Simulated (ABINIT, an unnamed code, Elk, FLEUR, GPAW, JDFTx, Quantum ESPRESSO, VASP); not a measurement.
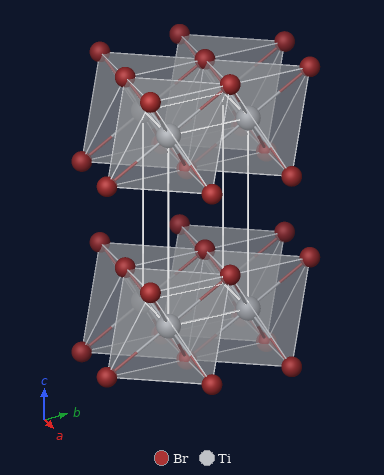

TiBr2, cadmium iodide (CdI₂, 1T) type, space group P-3m1 (No. 164), a = 3.629 Å, b = 3.629 Å, c = 6.492 Å, α = 90.00°, β = 90.00°, γ = 120.00° (24.68 Å³/atom). The figure gives a polyhedral picture of the atoms, viewed slightly off an axis. The wireframe shows the conventional unit cell. Some neighbours outside the box are added. The cell is a structure as deposited in the Crystallography Open Database.

The cell was scaled uniformly, at fixed shape and fractional positions, in eight programs or potential sets. Alike in all runs: functional PBE; k mesh 8 × 8 × 4 on the run's cell of 3 atoms; occupations fermi-dirac, width 0.05 eV; no spin polarisation; no spin-orbit coupling.

Energies from VASP (PBE potentials, release 64 Br, Ti_sv):

| volume (Å³/atom) | E − E(lowest point) (meV/atom) |
| --- | --- |
| 23.200 | 8.95 |
| 23.694 | 2.50 |
| 24.187 | 0.00 |
| 24.681 | 1.03 |
| 25.175 | 5.21 |
| 25.668 | 12.19 |
| 26.162 | 21.66 |

Fit a third-order Birch-Murnaghan equation of state to these points.

Answer. V0 = 24.28 Å³/atom, B0 = 55.0 GPa and B0′ = 4.7. V0 lies 1.6 % below the volume of the cell as given.

The same fit in all programs:

| program | V0 (Å³/atom) | B0 (GPa) | B0′ |
| --- | --- | --- | --- |
| VASP (PBE potentials, release 64 Br, Ti_sv) | 24.28 | 55.0 | 4.7 |
| unnamed-code LAPW (all-electron) | 24.25 | 55.1 | 4.7 |
| FLEUR (all-electron) | 24.25 | 55.2 | 4.7 |
| JDFTx (PseudoDojo 0.5 standard) | 24.23 | 55.3 | 4.7 |
| GPAW (PAW data 1.2.1) | 24.37 | 55.0 | 4.7 |
| Elk (all-electron) | 24.25 | 55.2 | 4.7 |
| Quantum ESPRESSO (SSSP 1.3 efficiency) | ? | ? | ? |
| ABINIT (JTH PAW PBE v2.0) | 24.27 | 55.1 | 4.9 |

What does Quantum ESPRESSO (SSSP 1.3 efficiency) give?

Answer. V0 = 24.27 Å³/atom, B0 = 55.3 GPa and B0′ = 4.7. The other rows span 24.23 to 24.37 Å³/atom and 55.0 to 55.3 GPa.

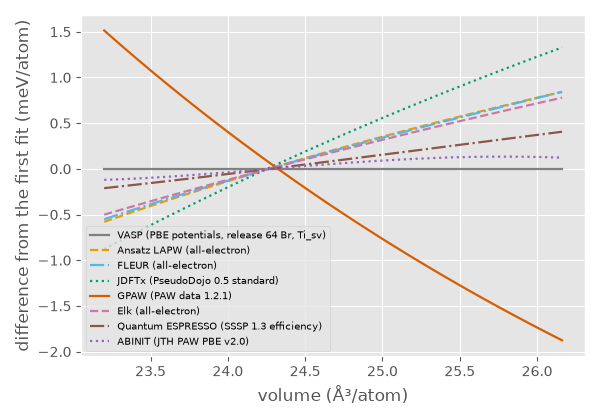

Each fitted curve, counted from its own minimum, less that of VASP (PBE potentials, release 64 Br, Ti_sv). With one functional throughout, the spread comes from potentials, basis sets and numerical settings; B0′ is uncertain by a few tenths over so narrow a range.

Caveat: the cell was scaled at fixed shape and fractional positions, which overstates the stiffness of a crystal with free parameters, most of all of layers and chains; GGAs such as PBE, without a dispersion term, bind van der Waals layers too weakly, while LDA tends to overbind them.

Wall time of the runs with 3 atoms in the input, where recorded: PBE equation of state in the unnamed code, 2.3 min on 2 threads. The hosts were shared, so the times are rough. The unnamed code was a development build. Quantum ESPRESSO was version 7.5.
